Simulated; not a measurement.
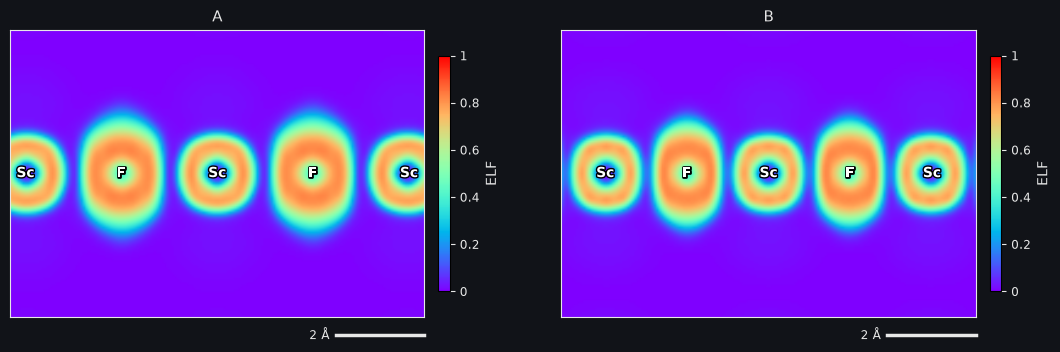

ScF3. The electron localisation function of two cells that differ in size and shape, on the (101̄) plane of each (indices in the axes of the calculation cell), at one length scale and on one colour scale; one has 13.7 and the other 18.1 Å³ an atom.

Space group P4/mmm.

These are results of DFT r2SCAN, scalar-relativistic, plane waves, PAW, not measurements.

In a PAW calculation such maps are meaningful between the atoms, not at the nuclei.

The larger cell:

```xyz
4
Lattice="4.3334 0.0000 0.0000 0.0000 4.3334 0.0000 0.0000 0.0000 3.8520" Properties=species:S:1:pos:R:3 pbc="T T T"
Sc    0.0000    0.0000    0.0000
F     2.1667    0.0000    0.0000
F     0.0000    2.1667    0.0000
F     0.0000    0.0000    1.9260
```

The smaller cell: a = 3.691 Å, b = 3.691 Å, c = 4.012 Å, α = 90.00°, β = 90.00°, γ = 90.00°.

Which is the denser cell? Describe the effect of the change.

Panel B is the smaller cell, by 24 % in volume. From the larger cell to the smaller, one Sc–F contact goes from 2.17 to 1.85 Å, and the density at its midpoint from 0.35 to 0.86 e/Å³, the ELF there from 0.05 to 0.15; the pressure goes from −6 to 29 GPa; the Kohn–Sham gap goes from 6.0 eV to 7.7 eV.

Timing: of two timed runs behind this (r2SCAN single point; inputs of 4 atoms), the shorter needed 9.2 s of wall time and the longer 11 s, on one thread of Arm Neoverse V1. Launch command: `dft run input.yaml --threads 1 --pin off --max-ram 2560MiB --backend cpu --events-out ev --progress --plain --runs-dir out`. The hosts were shared, and the program was a development build.
